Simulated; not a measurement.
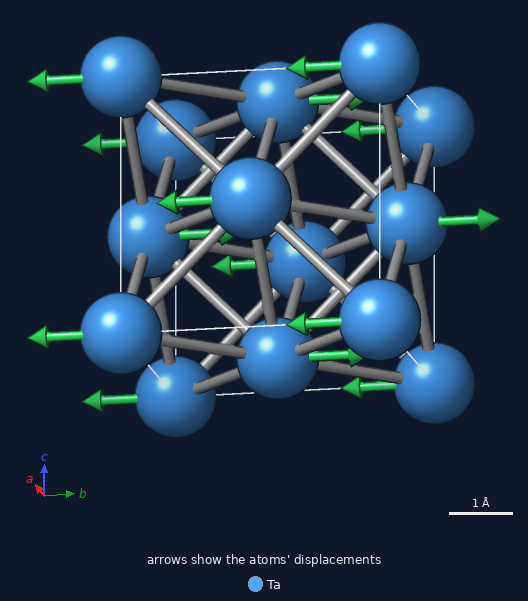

Lattice vibrations of solid Ta, at the zone centre of a doubled cell. The levels lie at 108 (×2), 136 cm⁻¹. One mode is drawn. The green arrows give the relative displacements of the atoms. Style: ball-and-stick. Shown: the conventional cell (2 times the calculation's cell), from a free direction. Lengths and directions refer to the drawn axes.

Level of theory: DFT PBEsol, scalar-relativistic, plane waves, PAW. Settings: plane-wave cutoff 420 eV; k-point mesh 16 × 16 × 12; occupations gaussian; smearing width 0.15 eV; no spin polarisation.

> Which of these frequencies is the drawn mode's?

The level at 108 cm⁻¹. This is a doubly degenerate mode (one member of the set is drawn), the lowest level (the three translations aside). All motion is along b; atoms of one kind move against one another, with no net shift of their sublattice. It changes sign from one half of the doubled cell to the other: it belongs to the zone boundary, q = (0, 1/2, 1/2) in the reciprocal vectors of the undoubled cell.

Timing: the PBEsol phonon run behind this needed 38 s on 2 threads of Intel Xeon Platinum 8259CL (Skylake/Cascade Lake), with a peak memory of 0.91 GiB. Launch command: `dft run input.yaml --threads 2 --pin off --max-ram 5120MiB --backend cpu --events-out ev --progress --plain --runs-dir out`. The host was shared with other jobs. The program was a development build.
